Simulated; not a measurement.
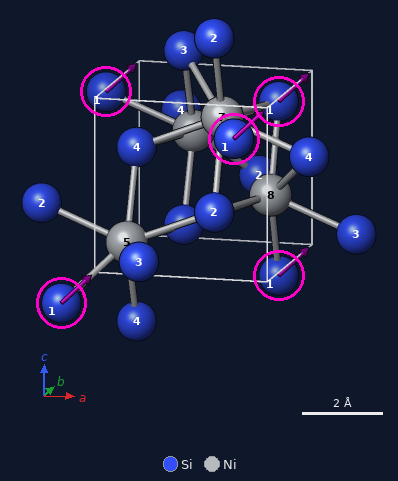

Energy scan for crystalline SiNi (P2_13), in which Si1 (one in each cell of 8 atoms) is moved towards the nearest copy of atom 5 (Ni) at 2.334 Å, all else fixed. The picture shows the reference cell. The purple arrows give the direction of positive displacement. The ringed atoms are those of the scanned coordinate. Style: ball-and-stick. Shown: the cell of the calculation, slightly off an axis.

All numbers below come from DFT r2SCAN, scalar-relativistic, plane waves, PAW. (plane-wave cutoff 500 eV; k-point mesh 10 × 10 × 10; occupations gaussian; smearing width 0.15 eV; no spin polarisation). Energies (free energies at the smearing named) are counted from the relaxed crystal.

```xyz
8
Lattice="4.4648 0.0000 0.0000 0.0000 4.4648 0.0000 0.0000 0.0000 4.4648" Properties=species:S:1:pos:R:3 pbc="T T T"
Si    3.7813    3.7813    3.7813
Si    2.9159    0.6835    1.5489
Si    1.5489    2.9159    0.6835
Si    0.6835    1.5489    2.9159
Ni    0.6640    0.6640    0.6640
Ni    1.5684    3.8008    2.8964
Ni    2.8964    1.5684    3.8008
Ni    3.8008    2.8964    1.5684
```

### Give the energy at each point (the displacement: −0.20, −0.15, −0.10, 0.00, 0.05, 0.15, 0.20 Å).

```tsv
displacement (Å)	energy change (meV/cell)
−0.20	245.9
−0.15	138.5
−0.10	61.8
0.00	0.0
0.05	15.8
0.15	146.7
0.20	266.1
```

Of the computed points the lowest is at the displacement 0.00 Å, 0.0 meV/cell. A fit over the points gives a curvature at zero of about 13 eV/Å². The well is nearly symmetric. At the highest point the shortest interatomic distance is 2.13 Å, against 2.33 Å in the reference. The distortion takes the space group from P2_13 to R3.

As a plot:

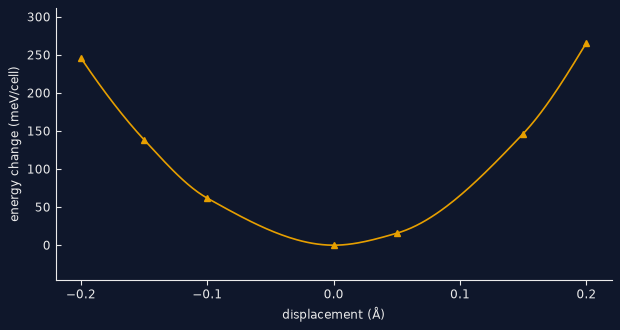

Limits of the set-up: an element that often carries a moment was run without spin polarisation.

Cost: 7 of the runs behind this (r2SCAN single point; inputs of 8 atoms) took 29 to 62 s of wall time each (median 53 s), on 2 threads of Intel Xeon 6975P-C (Granite Rapids). Launch command: `dft run input.yaml --threads 2 --pin off --max-ram 5120MiB --backend cpu --events-out ev --progress --plain --runs-dir out`. The hosts were shared, so the times are rough. The program was a development build.
